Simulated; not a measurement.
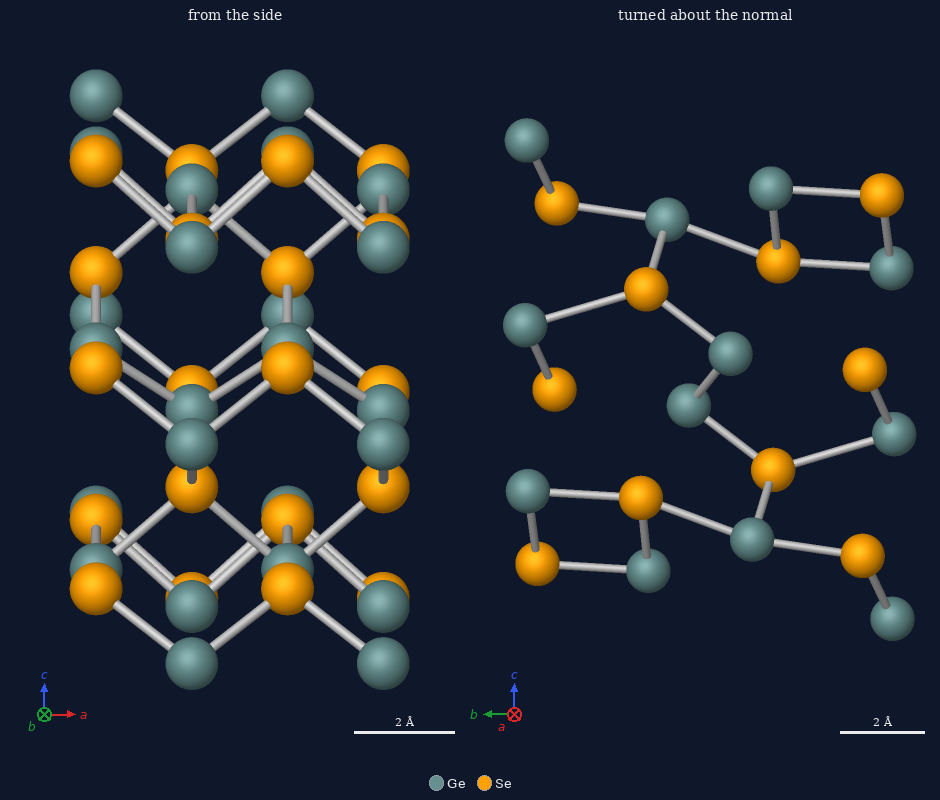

A ball-and-stick picture of a periodic slab, seen from the side and turned about the normal. The surface normal points up in side views; the vacuum is left out. 2×1 cells are drawn in the plane, with atoms at the edges repeated.

The cell holds 12 Ge, 10 Se. The slab was cut from bulk GeSe (Pnma).

Which atoms form the outer planes?

Answer. The top face ends in Ge, the bottom face in Ge. The two faces are alike.

How far does the slab extend along the normal?

Answer. About 11 Å from the lowest to the highest atom.

Which (hkl) is this?

Answer. (0 0 1).

It goes back to a structure as deposited in the Crystallography Open Database, from which, or from its relaxed cell, a slab was cut. The atoms were relaxed in a fixed cell with DFT PBEsol, scalar-relativistic, plane waves, PAW.

Run time: the PBEsol relaxation behind this (22 atoms in its input) needed 31 min on 2 threads of Intel Xeon 6975P-C (Granite Rapids), with a peak memory of 3.7 GiB. The host was shared, so the time is rough. The program was a development build.
